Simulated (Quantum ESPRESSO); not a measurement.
## Electronic-structure run of Os (part 3 of 3)

Os (2 atoms in the cell); Kohn-Sham DFT of a periodic cell, PBE, spin-orbit coupling, PseudoDojo 0.4 FR PBE standard, no spin polarisation (Quantum ESPRESSO 7.5); cutoff 1006.82 eV, 11×11×6 k-mesh, fermi-dirac of 0.05 eV. The structure derives from an entry of the Crystallography Open Database.

Geometry of the input (Å; fractional positions):
```
2.7341  0.0000  0.0000
-1.3671  2.3678  0.0000
0.0000  0.0000  4.3197
Os 0.6667  0.3333  0.7500
Os 0.3333  0.6667  0.2500
```

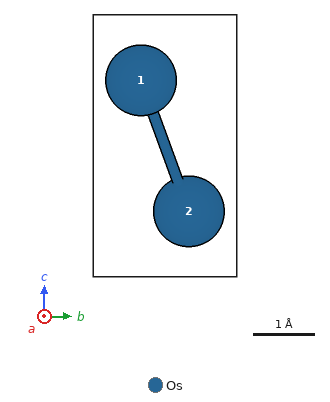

*The structure (ball-and-stick view of the cell of the calculation, along the a axis; atoms are numbered from 1 in the order of the input).*

Output, continued:
```
   -60.0908 -60.0908 -60.0437 -60.0437 -28.5776 -28.5776 -28.4645 -28.4645
   -16.6623 -16.6623 -16.5161 -16.5161 -16.3980 -16.3980 -16.0052 -16.0052
    19.2514  19.2514  19.4917  19.4917  20.0291  20.0291  22.5264  22.5264
    22.6296  22.6296  23.6877  23.6877  24.2564  24.2564  27.5177  27.5177
    28.0251  28.0251  28.8433  28.8433  29.5700  29.5700  34.3078  34.3078
    34.9557  34.9557  37.1449  37.1449  38.2104  38.2104  40.1555  40.1555

          k = 0.0909 0.4724 0.1055 (  2026 PWs)   bands (ev):

   -60.0876 -60.0876 -60.0469 -60.0469 -28.5705 -28.5705 -28.4725 -28.4725
   -16.6863 -16.6863 -16.5472 -16.5472 -16.3365 -16.3365 -16.0076 -16.0076
    18.9075  18.9075  19.5963  19.5963  20.6671  20.6671  21.6568  21.6568
    22.8091  22.8091  24.1335  24.1335  24.5213  24.5213  27.3086  27.3086
    28.0817  28.0817  28.3268  28.3268  29.5989  29.5989  33.3028  33.3028
    34.9086  34.9086  37.6418  37.6418  38.9558  38.9558  40.6734  40.6734

          k = 0.0909 0.4724 0.2110 (  2032 PWs)   bands (ev):

   -60.0790 -60.0790 -60.0555 -60.0555 -28.5507 -28.5507 -28.4942 -28.4942
   -16.7142 -16.7142 -16.6030 -16.6030 -16.2240 -16.2240 -16.0286 -16.0286
    18.7632  18.7632  19.6731  19.6731  20.6844  20.6844  21.5639  21.5639
    23.0876  23.0876  24.4707  24.4707  25.1033  25.1033  26.3262  26.3262
    27.7451  27.7451  28.7507  28.7507  29.3570  29.3570  31.2400  31.2400
    35.6552  35.6552  37.7584  37.7584  40.3615  40.3615  41.6435  41.6435

          k = 0.0909 0.4724-0.3165 (  2032 PWs)   bands (ev):

   -60.0673 -60.0673 -60.0673 -60.0673 -28.5238 -28.5238 -28.5220 -28.5220
   -16.7199 -16.7199 -16.6326 -16.6326 -16.1502 -16.1502 -16.0631 -16.0631
    19.0778  19.0778  19.1232  19.1232  21.1346  21.1346  21.1437  21.1437
    24.0544  24.0544  24.2049  24.2049  25.2905  25.2905  25.5722  25.5722
    28.2961  28.2961  28.5152  28.5152  29.5999  29.5999  29.8546  29.8546
    36.7946  36.7946  36.8237  36.8237  42.0979  42.0979  42.0986  42.0986

          k = 0.0909 0.5774 0.0000 (  2027 PWs)   bands (ev):

   -60.0806 -60.0806 -60.0450 -60.0450 -28.5744 -28.5744 -28.4917 -28.4917
   -16.6269 -16.6269 -16.6088 -16.6088 -16.4101 -16.4101 -16.0362 -16.0362
    19.2779  19.2779  19.4643  19.4643  19.7863  19.7863  22.5550  22.5550
    23.0143  23.0143  23.5773  23.5773  24.5108  24.5108  28.3442  28.3442
    28.4862  28.4862  29.0003  29.0003  30.9509  30.9509  32.1885  32.1885
    35.3497  35.3497  36.6144  36.6144  38.6112  38.6112  39.7146  39.7146

          k = 0.0909 0.5774 0.1055 (  2039 PWs)   bands (ev):

   -60.0782 -60.0782 -60.0473 -60.0473 -28.5694 -28.5694 -28.4978 -28.4978
   -16.6796 -16.6796 -16.6206 -16.6206 -16.3419 -16.3419 -16.0350 -16.0350
    18.8857  18.8857  19.4177  19.4177  20.7010  20.7010  21.6804  21.6804
    22.6707  22.6707  24.4881  24.4881  24.8909  24.8909  27.9117  27.9117
    28.4453  28.4453  28.7787  28.7787  30.5731  30.5731  32.0139  32.0139
    35.3969  35.3969  36.6889  36.6889  38.1044  38.1044  40.4751  40.4751

          k = 0.0909 0.5774 0.2110 (  2033 PWs)   bands (ev):

   -60.0717 -60.0717 -60.0539 -60.0539 -28.5553 -28.5553 -28.5139 -28.5139
   -16.7394 -16.7394 -16.6546 -16.6546 -16.2270 -16.2270 -16.0460 -16.0460
    18.6803  18.6803  19.5390  19.5390  20.7110  20.7110  21.4349  21.4349
    23.0121  23.0121  25.0165  25.0165  25.5673  25.5673  26.6437  26.6437
    28.3300  28.3300  28.9787  28.9787  29.8668  29.8668  31.4454  31.4454
    35.3481  35.3481  35.9803  35.9803  39.7065  39.7065  41.7136  41.7136

          k = 0.0909 0.5774-0.3165 (  2048 PWs)   bands (ev):

   -60.0628 -60.0628 -60.0628 -60.0628 -28.5361 -28.5361 -28.5342 -28.5342
   -16.7612 -16.7612 -16.6715 -16.6715 -16.1593 -16.1593 -16.0699 -16.0699
    18.9800  18.9800  19.0265  19.0265  21.0295  21.0295  21.0371  21.0371
    24.2283  24.2283  24.3298  24.3298  25.9649  25.9649  26.1528  26.1528
    28.2685  28.2685  28.5669  28.5669  30.3875  30.3875  30.6850  30.6850
    35.5007  35.5007  35.5076  35.5076  41.6811  41.6811  41.7557  41.7557

          k = 0.1818 0.3149 0.0000 (  2023 PWs)   bands (ev):

   -60.1171 -60.1171 -60.0453 -60.0453 -28.5731 -28.5731 -28.3941 -28.3941
   -16.6830 -16.6830 -16.3674 -16.3674 -16.2738 -16.2738 -15.9418 -15.9418
    18.5749  18.5749  20.5048  20.5048  20.9400  20.9400  21.0300  21.0300
    22.6388  22.6388  23.3497  23.3497  24.2938  24.2938  25.6303  25.6303
    26.7802  26.7802  27.7424  27.7424  28.6576  28.6576  34.7743  34.7743
    35.6298  35.6298  38.4367  38.4367  39.2959  39.2959  41.8957  41.8957

          k = 0.1818 0.3149 0.1055 (  2032 PWs)   bands (ev):

   -60.1123 -60.1123 -60.0501 -60.0501 -28.5614 -28.5614 -28.4064 -28.4064
   -16.6726 -16.6726 -16.3628 -16.3628 -16.2785 -16.2785 -15.9517 -15.9517
    18.6906  18.6906  20.5002  20.5002  20.9804  20.9804  21.0990  21.0990
    22.6798  22.6798  23.3585  23.3585  23.9655  23.9655  25.6673  25.6673
    27.0944  27.0944  27.3615  27.3615  28.6848  28.6848  33.0374  33.0374
    36.5393  36.5393  39.2100  39.2100  40.1042  40.1042  42.2095  42.2095

          k = 0.1818 0.3149 0.2110 (  2036 PWs)   bands (ev):

   -60.0992 -60.0992 -60.0633 -60.0633 -28.5293 -28.5293 -28.4397 -28.4397
   -16.6366 -16.6366 -16.4259 -16.4259 -16.2122 -16.2122 -15.9901 -15.9901
    19.0368  19.0368  20.1924  20.1924  21.2300  21.2300  21.3930  21.3930
    22.5432  22.5432  23.0397  23.0397  23.9027  23.9027  25.5576  25.5576
    27.1992  27.1992  27.6455  27.6455  28.5349  28.5349  30.7420  30.7420
    37.8986  37.8986  40.2171  40.2171  41.7592  41.7592  42.6236  42.6236

          k = 0.1818 0.3149-0.3165 (  2036 PWs)   bands (ev):

   -60.0812 -60.0812 -60.0812 -60.0812 -28.4857 -28.4857 -28.4838 -28.4838
   -16.5995 -16.5995 -16.4826 -16.4826 -16.1495 -16.1495 -16.0329 -16.0329
    19.5534  19.5534  19.6212  19.6212  21.5953  21.5953  21.6327  21.6327
    22.4165  22.4165  22.4379  22.4379  24.5615  24.5615  24.8050  24.8050
    27.9559  27.9559  28.0601  28.0601  28.6567  28.6567  28.8486  28.8486
    39.7392  39.7392  39.8005  39.8005  42.3363  42.3363  42.4996  42.4996

          k = 0.1818 0.4199 0.0000 (  2036 PWs)   bands (ev):

   -60.0935 -60.0935 -60.0435 -60.0435 -28.5782 -28.5782 -28.4561 -28.4561
   -16.6396 -16.6396 -16.4877 -16.4877 -16.3894 -16.3894 -16.0437 -16.0437
    19.6091  19.6091  20.2148  20.2148  20.3048  20.3048  21.4559  21.4559
    22.4620  22.4620  23.6261  23.6261  24.1255  24.1255  26.4342  26.4342
    28.0152  28.0152  28.6013  28.6013  29.5151  29.5151  34.6987  34.6987
    35.6050  35.6050  36.8351  36.8351  38.0545  38.0545  41.3086  41.3086

          k = 0.1818 0.4199 0.1055 (  2032 PWs)   bands (ev):

   -60.0901 -60.0901 -60.0469 -60.0469 -28.5705 -28.5705 -28.4647 -28.4647
   -16.6691 -16.6691 -16.4940 -16.4940 -16.3532 -16.3532 -16.0406 -16.0406
    19.4438  19.4438  20.2777  20.2777  20.5307  20.5307  21.4513  21.4513
    22.6909  22.6909  23.4126  23.4126  24.0619  24.0619  26.4184  26.4184
    27.7907  27.7907  28.3642  28.3642  29.7680  29.7680  34.0243  34.0243
    35.1274  35.1274  37.2147  37.2147  39.4984  39.4984  41.5729  41.5729

          k = 0.1818 0.4199 0.2110 (  2033 PWs)   bands (ev):

   -60.0810 -60.0810 -60.0560 -60.0560 -28.5490 -28.5490 -28.4880 -28.4880
   -16.7040 -16.7040 -16.5334 -16.5334 -16.2664 -16.2664 -16.0460 -16.0460
    19.3697  19.3697  20.0687  20.0687  20.8971  20.8971  21.9940  21.9940
    22.5195  22.5195  23.1658  23.1658  24.1710  24.1710  25.8932  25.8932
    27.4485  27.4485  28.8789  28.8789  29.8625  29.8625  31.6619  31.6619
    36.3399  36.3399  38.2937  38.2937  40.5284  40.5284  41.8973  41.8973

          k = 0.1818 0.4199-0.3165 (  2038 PWs)   bands (ev):

   -60.0685 -60.0685 -60.0685 -60.0685 -28.5204 -28.5204 -28.5175 -28.5175
   -16.7151 -16.7151 -16.5557 -16.5557 -16.2172 -16.2172 -16.0582 -16.0582
    19.5675  19.5675  19.6558  19.6558  21.5735  21.5735  21.6237  21.6237
    22.8337  22.8337  22.9275  22.9275  24.5340  24.5340  24.9104  24.9104
    28.5845  28.5845  28.6376  28.6376  30.0121  30.0121  30.1294  30.1294
    37.8742  37.8742  37.9503  37.9503  41.2159  41.2159  41.3353  41.3353

          k = 0.1818 0.5249 0.0000 (  2031 PWs)   bands (ev):

   -60.0761 -60.0761 -60.0459 -60.0459 -28.5728 -28.5728 -28.5014 -28.5014
   -16.6175 -16.6175 -16.5542 -16.5542 -16.4423 -16.4423 -16.1193 -16.1193
    19.8177  19.8177  19.9574  19.9574  20.0599  20.0599  22.2351  22.2351
    22.4727  22.4727  23.3971  23.3971  24.5694  24.5694  27.5159  27.5159
    28.4408  28.4408  28.6625  28.6625  30.9304  30.9304  32.6462  32.6462
    34.8100  34.8100  36.7091  36.7091  39.5176  39.5176  40.9089  40.9089

          k = 0.1818 0.5249 0.1055 (  2037 PWs)   bands (ev):

   -60.0741 -60.0741 -60.0479 -60.0479 -28.5686 -28.5686 -28.5067 -28.5067
   -16.6780 -16.6780 -16.5695 -16.5695 -16.3743 -16.3743 -16.1061 -16.1061
    19.3813  19.3813  20.1629  20.1629  20.7029  20.7029  21.5275  21.5275
    22.5265  22.5265  23.7648  23.7648  24.6306  24.6306  27.4015  27.4015
    27.8349  27.8349  28.7479  28.7479  31.0241  31.0241  32.6448  32.6448
    35.4834  35.4834  36.2565  36.2565  38.8321  38.8321  41.2723  41.2725

          k = 0.1818 0.5249 0.2110 (  2034 PWs)   bands (ev):

   -60.0685 -60.0685 -60.0534 -60.0534 -28.5567 -28.5567 -28.5208 -28.5208
   -16.7539 -16.7539 -16.5933 -16.5933 -16.2869 -16.2869 -16.0831 -16.0831
    19.2469  19.2469  20.2504  20.2504  20.7508  20.7508  21.9037  21.9037
    22.1829  22.1829  23.9573  23.9573  24.9152  24.9152  26.1836  26.1836
    27.7750  27.7750  28.8950  28.8950  31.2708  31.2708  32.4013  32.4013
    35.4649  35.4649  36.7295  36.7295  38.6596  38.6596  41.4831  41.4831

          k = 0.1818 0.5249-0.3165 (  2034 PWs)   bands (ev):

   -60.0610 -60.0610 -60.0610 -60.0610 -28.5410 -28.5410 -28.5376 -28.5376
   -16.7830 -16.7830 -16.6041 -16.6041 -16.2515 -16.2515 -16.0731 -16.0731
    19.5162  19.5162  19.6129  19.6129  21.3794  21.3794  21.4264  21.4264
    23.1608  23.1608  23.2579  23.2579  25.1281  25.1281  25.5408  25.5408
    28.3485  28.3485  28.3887  28.3887  31.7547  31.7547  31.8469  31.8469
    36.0127  36.0127  36.0758  36.0758  40.1105  40.1105  40.3123  40.3123

          k = 0.2727 0.4724 0.0000 (  2043 PWs)   bands (ev):

   -60.0743 -60.0743 -60.0463 -60.0463 -28.5722 -28.5722 -28.5048 -28.5048
   -16.5919 -16.5919 -16.5561 -16.5561 -16.4322 -16.4322 -16.1738 -16.1738
    19.8569  19.8569  20.3089  20.3089  20.8811  20.8811  21.3470  21.3470
    22.4273  22.4273  23.3040  23.3040  24.5844  24.5844  26.9603  26.9603
    28.4625  28.4625  28.4940  28.4940  30.9288  30.9288  32.8135  32.8135
    34.3690  34.3690  37.1687  37.1687  40.0046  40.0046  41.6935  41.6935

          k = 0.2727 0.4724 0.1055 (  2034 PWs)   bands (ev):

   -60.0724 -60.0724 -60.0482 -60.0482 -28.5683 -28.5683 -28.5099 -28.5099
   -16.6731 -16.6731 -16.5382 -16.5382 -16.3883 -16.3883 -16.1489 -16.1489
    19.9033  19.9033  20.2535  20.2535  21.0867  21.0867  21.1725  21.1725
    22.7818  22.7818  22.9978  22.9978  24.4906  24.4906  26.9736  26.9736
    27.6587  27.6587  28.7374  28.7374  31.1656  31.1656  33.0672  33.0672
    35.1472  35.1472  36.1692  36.1692  40.4128  40.4128  40.9360  40.9360

          k = 0.2727 0.4724 0.2110 (  2028 PWs)   bands (ev):

   -60.0673 -60.0673 -60.0533 -60.0533 -28.5571 -28.5571 -28.5233 -28.5233
   -16.7564 -16.7564 -16.5505 -16.5505 -16.3294 -16.3294 -16.1012 -16.1012
    19.9363  19.9363  20.0925  20.0925  21.2618  21.2618  21.6379  21.6379
    22.4174  22.4174  23.0915  23.0915  24.3862  24.3862  25.9204  25.9204
    27.6281  27.6281  28.8898  28.8898  31.6056  31.6056  33.2133  33.2133
    35.4653  35.4653  36.5699  36.5699  39.6042  39.6042  40.0897  40.0897

          k = 0.2727 0.4724-0.3165 (  2024 PWs)   bands (ev):

   -60.0603 -60.0603 -60.0603 -60.0603 -28.5427 -28.5427 -28.5387 -28.5387
   -16.7880 -16.7880 -16.5582 -16.5582 -16.3075 -16.3075 -16.0784 -16.0784
    19.9074  19.9074  20.0356  20.0356  21.5622  21.5622  21.6749  21.6749
    22.6828  22.6828  22.7511  22.7511  24.5078  24.5078  25.0220  25.0220
    28.3780  28.3780  28.4181  28.4181  32.3115  32.3115  32.3282  32.3282
    36.5688  36.5688  36.6712  36.6712  39.1410  39.1410  39.3789  39.3789

          k = 0.2727 0.5774 0.0000 (  2043 PWs)   bands (ev):

   -60.0633 -60.0633 -60.0513 -60.0513 -28.5607 -28.5607 -28.5323 -28.5323
   -16.6096 -16.6096 -16.5425 -16.5425 -16.4227 -16.4227 -16.2515 -16.2515
    19.7270  19.7270  20.5652  20.5652  20.7698  20.7698  21.7476  21.7476
    22.5399  22.5399  23.0243  23.0243  24.9084  24.9084  27.5261  27.5261
    28.1973  28.1973  28.4431  28.4431  31.5983  31.5983  31.7177  31.7177
    33.5348  33.5348  38.7624  38.7624  40.6709  40.6710  41.4941  41.4942

          k = 0.2727 0.5774 0.1055 (  2038 PWs)   bands (ev):

   -60.0625 -60.0625 -60.0521 -60.0521 -28.5594 -28.5594 -28.5348 -28.5348
   -16.6846 -16.6846 -16.5418 -16.5418 -16.3874 -16.3874 -16.2064 -16.2064
    19.8341  19.8341  20.6055  20.6055  20.8203  20.8203  21.4930  21.4930
    22.6165  22.6165  23.0311  23.0311  24.8316  24.8316  27.4653  27.4653
    27.6724  27.6724  28.3146  28.3146  31.9641  31.9641  31.9959  31.9959
    34.4851  34.4851  38.1330  38.1330  39.0141  39.0141  40.8943  40.8943

          k = 0.2727 0.5774 0.2110 (  2040 PWs)   bands (ev):

   -60.0603 -60.0603 -60.0542 -60.0542 -28.5555 -28.5555 -28.5409 -28.5409
   -16.7778 -16.7778 -16.5486 -16.5486 -16.3575 -16.3575 -16.1239 -16.1239
    19.9655  19.9655  20.5963  20.5963  21.0276  21.0276  21.3314  21.3314
    22.6463  22.6463  23.0048  23.0048  24.7232  24.7232  26.0236  26.0236
    27.8254  27.8254  28.2816  28.2816  32.8205  32.8205  33.1026  33.1026
    35.9711  35.9711  36.8372  36.8372  37.4125  37.4125  39.6381  39.6381

          k = 0.2727 0.5774-0.3165 (  2028 PWs)   bands (ev):

   -60.0572 -60.0572 -60.0572 -60.0572 -28.5510 -28.5510 -28.5466 -28.5466
   -16.8139 -16.8139 -16.5522 -16.5522 -16.3481 -16.3481 -16.0872 -16.0872
    20.1126  20.1126  20.2650  20.2650  21.3569  21.3569  21.4683  21.4683
    22.7265  22.7265  22.7848  22.7848  24.7217  24.7217  25.3130  25.3130
    27.9985  27.9985  28.0983  28.0983  33.7928  33.7928  33.9278  33.9278
    35.7139  35.7139  35.8354  35.8354  38.0415  38.0415  38.3905  38.3905

     the Fermi energy is    26.3183 ev

!    total energy              =    -405.50059733 Ry
     estimated scf accuracy    <          7.2E-12 Ry
     smearing contrib. (-TS)   =      -0.00099203 Ry
     internal energy E=F+TS    =    -405.49960530 Ry

     The total energy is F=E-TS. E is the sum of the following terms:
     one-electron contribution =     -43.07735013 Ry
     hartree contribution      =      45.24313826 Ry
     xc contribution           =     -82.90573270 Ry
     ewald contribution        =    -324.75966073 Ry

     convergence has been achieved in   8 iterations

     Forces acting on atoms (cartesian axes, Ry/au):

     atom    1 type  1   force =     0.00000000    0.00000000    0.00000000
     atom    2 type  1   force =     0.00000000    0.00000000    0.00000000

     Total force =     0.000000     Total SCF correction =     0.000000

     Computing stress (Cartesian axis) and pressure

          total   stress  (Ry/bohr**3)                   (kbar)     P=       92.86
   0.00063147  -0.00000000   0.00000000           92.89       -0.00        0.00
  -0.00000000   0.00063147   0.00000000           -0.00       92.89        0.00
   0.00000000   0.00000000   0.00063073            0.00        0.00       92.78

=------------------------------------------------------------------------------=
   JOB DONE.
=------------------------------------------------------------------------------=
```

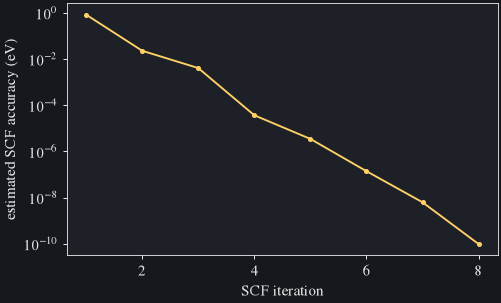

*Convergence of the self-consistent field: estimated SCF accuracy against the iteration.*

The field takes 8 iterations in all.

Summary:

```tsv
quantity	value
outcome	converged
space group (tolerance 0.01 Å)	P6₃/mmc (194)
electrons treated	32
free energy	−5517.1167 eV
Fermi energy of the self-consistent step	26.318 eV
gap on the k-point mesh	none (metallic)
pressure	9.29 GPa
largest force (length of the vector)	under 0.001 eV/Å
wall time	5.7 min
peak memory	0.26 GiB
```

Remarks:

The cell is under a pressure of 9.3 GPa at this level, so it is not at its volume of zero pressure.

Hardware: one thread of Arm Neoverse V1. The host was shared with other jobs.
